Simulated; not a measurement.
The coordinates of a crystal:

```
Nb N
1.0
     3.01680    0.00000    0.00000
    -1.50840    2.61262    0.00000
     0.00000    0.00000    4.64779
Nb N
2 1
Cartesian
  1.5084 0.8709 3.3471
  0.0000 1.7417 1.3007
  0.0000 0.0000 0.0000
```

**Characterise the structure given above.**

Formula: Nb2N. Its lattice is primitive hexagonal, its space group P-3m1 (No. 164). Content of the cell: 2 Nb, 1 N (Z = 1). About every Nb there are three Nb and three N (2.69 Å to Nb, 2.17 Å to N). N sits among six Nb in an octahedral arrangement at 2.17 Å. Not all metal-metal contacts are counted. The bonds build a three-dimensional framework.

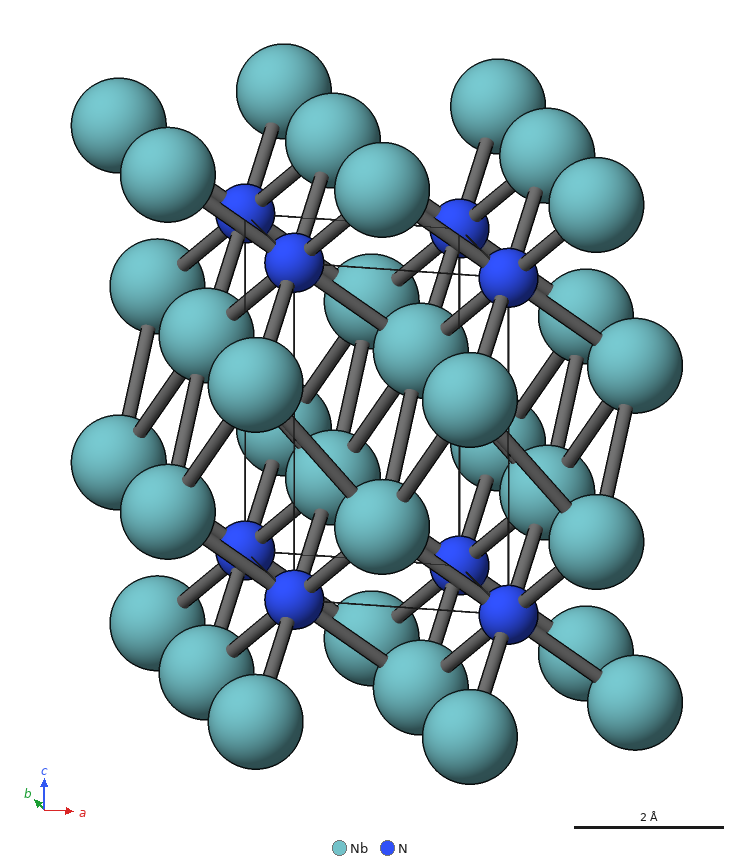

Crystal structure, ball-and-stick style, seen slightly off an axis. One conventional unit cell is framed, with atoms on its boundary repeated. Bonded atoms from the next cells complete the picture.

The cell started as a structure listed in the Materials Project, with elements exchanged, so it need not be a known form of the compound. The cell was then strained or its atoms displaced on purpose. It was run through an electronic-structure code as a DFT input.

At this level of theory the cell isn't at rest (compressed, at 35 GPa and force components up to 4.1 eV/Å), so its distances can differ from those at equilibrium, the more so the softer the solid.

The PBE single point behind this (3 atoms in its input) took 12 s of wall time on one thread (processor not recorded). The program was a development build.
